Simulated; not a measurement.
```
Sr Ti O
1.0
     5.48728    0.00000    0.00000
     0.00000    5.48728    0.00000
     0.00000    0.00000    7.80871
Sr Ti O
4 4 12
Direct
  0.00000 0.50000 0.25000
  0.50000 0.00000 0.75000
  0.50000 0.00000 0.25000
  0.00000 0.50000 0.75000
  0.00000 0.00000 0.00000
  0.50000 0.50000 0.50000
  0.00000 0.00000 0.50000
  0.50000 0.50000 0.00000
  0.27462 0.77462 0.00000
  0.77462 0.27462 0.50000
  0.22538 0.27462 0.00000
  0.72538 0.77462 0.50000
  0.27462 0.22538 0.50000
  0.77462 0.72538 0.00000
  0.72538 0.22538 0.00000
  0.22538 0.72538 0.50000
  0.00000 0.00000 0.75000
  0.50000 0.50000 0.25000
  0.00000 0.00000 0.25000
  0.50000 0.50000 0.75000
```

Space group I4/mcm; a cell that goes back to a database of computed crystals (as listed there, or changed since), not necessarily the ambient phase; started from the database structure prototype, which need not be the ambient phase; computed without spin polarisation.

Level of theory: DFT, PBEsol, plane waves, PAW.

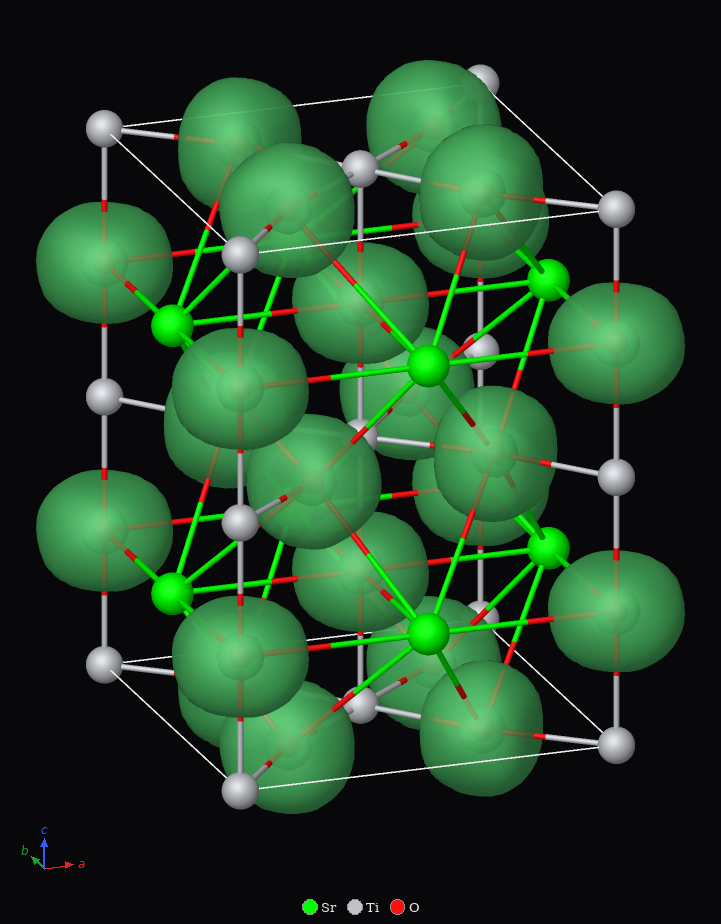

SrTiO₃. Isosurface of the electron localisation function at 0.65 (green), seen at an oblique angle. Core shells and regions of very low density are left out. Sticks mark near contacts.

Core electrons are frozen (PAW), and the valence fields are smoothed inside the atomic spheres.

**Describe the localisation domains.**

The ELF exceeds this value in twelve regions wrapped around O (the valence shell of each), counted in one cell of 20 atoms. Any copies at cell faces, edges or corners count once. Profiles from the grid: Ti–O (1.95 Å): the ELF peaks at about 0.80 in the valence shell of O, 0.6 Å from its nucleus, and is about 0.20 at the midpoint: no localised pair shows between them. Sr–O (2.62 Å): the ELF is about 0.05 at the midpoint; an ionic contact with no shared pair.

Time and hardware: the PBEsol relaxation behind this (10 atoms in its input) took 21 s of wall time on 4 threads of Arm Neoverse V2, with a peak memory of 0.56 GiB. The command was `dft run input.yaml --threads 4 --pin off --max-ram 4608MiB --backend cpu --events-out ev --progress --plain --runs-dir out`. The host was shared, and the program was a development build.
